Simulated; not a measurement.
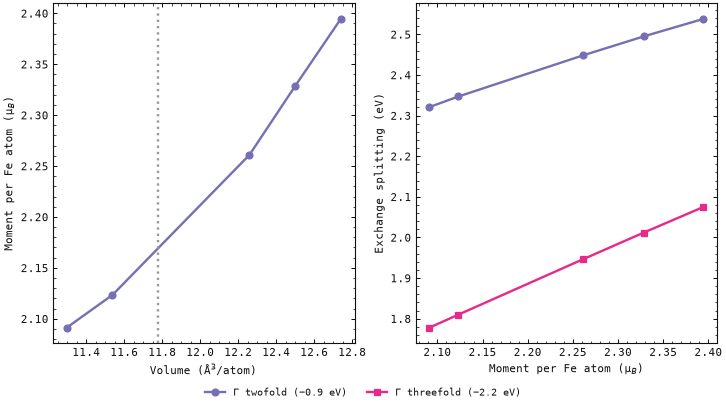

Left: net moment of the cell per Fe atom against volume. Right: exchange splitting (minority less majority energy of one level, in eV) against that moment. Levels are named by k point, degeneracy and the majority energy from the Fermi level at the middle volume. One run is left out (dotted line).

System: bcc Fe, space group Im-3m, 1 atom in the primitive cell. The ferromagnetic cell is scaled at fixed shape and fractional positions; at the middle volume, cubic a = 2.905 Å. Computed with an electronic-structure code: LDA, all-electron LAPW, collinear spin, ferromagnetic start, no spin-orbit coupling, 13×13×13 k mesh, Fermi-Dirac smearing of 0.05 eV.

```
volume (Å³/atom)  moment (μB per Fe)  Γ twofold (−0.9 eV)  Γ threefold (−2.2 eV)
           11.30                2.09                 2.32                   1.78
           11.54                2.12                 2.35                   1.81
           12.26                2.26                 2.45                   1.95
           12.50                2.33                 2.50                   2.01
           12.74                2.39                 2.54                   2.08
```

Question: Estimate the moment and the splittings at 11.78 Å³/atom.

Answer: A parabola through the other moments gives 2.16 μB, and straight lines of splitting against moment then give 2.37 and 1.85 eV. The run gives 2.16 μB and 2.37 and 1.84 eV.

The moment grows from 2.09 to 2.39 μB as the cell expands, and the splittings follow: 2.32 to 2.54 eV for Γ twofold (−0.9 eV) and 1.78 to 2.08 eV for Γ threefold (−2.2 eV). Splitting over moment is 1.06 to 1.11 and 0.85 to 0.87 eV per μB, nearly constant, as the Stoner picture Δ = I·m has it.

The k mesh is thin for a metal, so its Fermi level is uncertain.

Timing: 6 timed runs behind this (LDA single point) took 6.3 to 6.9 s of wall time each (median 6.4 s), on 2 threads of Arm Neoverse V1. Launch command: `dft run input.yaml --threads 2 --pin off --max-ram 6144MiB --backend cpu --events-out ev --progress --plain --runs-dir out`. The hosts were shared, so the times are rough. The program was a development build.
